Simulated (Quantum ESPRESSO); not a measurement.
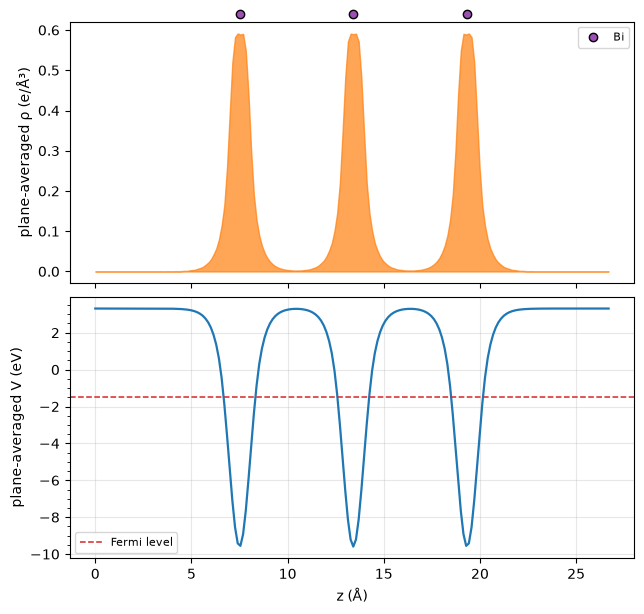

Figure. Bi (slab). Plane average of the electrostatic potential (local pseudopotential plus Hartree) felt by an electron and of the valence electron density across the slab. Circles mark the heights of the atoms.

All numbers below come from Kohn-Sham DFT of a periodic cell, PBE, PseudoDojo 0.4.1 SR PBE standard (Quantum ESPRESSO 7.5).

In a pseudopotential calculation such maps are meaningful between the atoms, not at the nuclei.

**How far above the Fermi level of the calculation is the vacuum level?**

4.8 eV.

**What are the slab's thickness and the vacuum gap?**

The outermost nuclei are 11.8 Å apart, in 3 atomic planes; the rest of the cell's height, 15.0 Å, is vacuum.

Cost: the Quantum ESPRESSO run behind this needed 2.3 min on 2 MPI ranks of Arm Neoverse V1. The host was shared, so the time is rough.
